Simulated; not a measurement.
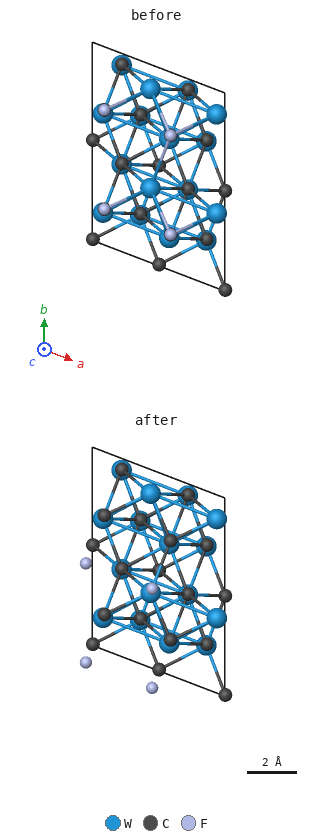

The structure of a slab of composition W4C4F (cut from the P-6m2 phase) before (top) and after (bottom) a constrained relaxation, at one scale.

Style: ball-and-stick. Shown: the 2 × 2 repeat of the cell, outlined in the plane, without the vacuum, along the c axis.

Case: F put at a top C site. The slab is the (1 0 1) face of WC with F on it. 4 atoms are held fixed.

Theory: DFT PBEsol, scalar-relativistic, plane waves, PAW. Set-up: plane-wave cutoff 420 eV; k-point mesh 11 × 8 × 1; occupations gaussian; smearing width 0.1 eV; no spin polarisation; dipole correction; atoms relaxed in a fixed cell; force threshold 0.03 eV/Å; at most 70 steps.

> What changed between the two?

Over 15 accepted moves (16 points after the start) the energy falls by 2.410 eV per cell of the calculation. Largest force component left free by the constraints: 4.3 eV/Å at the start, 0.029 eV/Å at the end. 1 step only repeated the SCF at the same geometry. The largest move is that of the F atom, 2.15 Å at 80° to the normal (+c side). Largest moves by element: F 2.15 Å, W 0.16 Å, C 0.10 Å. The cell doesn't change. Near-neighbour distances that change, for instance: F–W 2.629 → 4.301 Å, C–F 1.340 → 2.781 Å, F–W 2.815 → 1.853 Å, W–W 2.854 → 2.984 Å. Near contacts open, among them: C–F (1.34 → 2.78 Å), F–W (2.63 → 4.30 Å). Among the angles between lasting bonds that change: W–C–W 85.2° → 92.4°, W–C–W 79.0° → 85.3°, W–C–W 82.9° → 79.1°. The run took 9.4 min on 2 threads of Intel(R) Xeon(R) Platinum 8259CL CPU @ 2.50GHz (Skylake/Cascade Lake), on a shared host, peak memory 0.97 GiB.

Limits of the set-up: the cell has an odd number of electrons but was run without spin polarisation; the periodic images lie only 2.9 Å apart, so the values are limited by the cell's size.
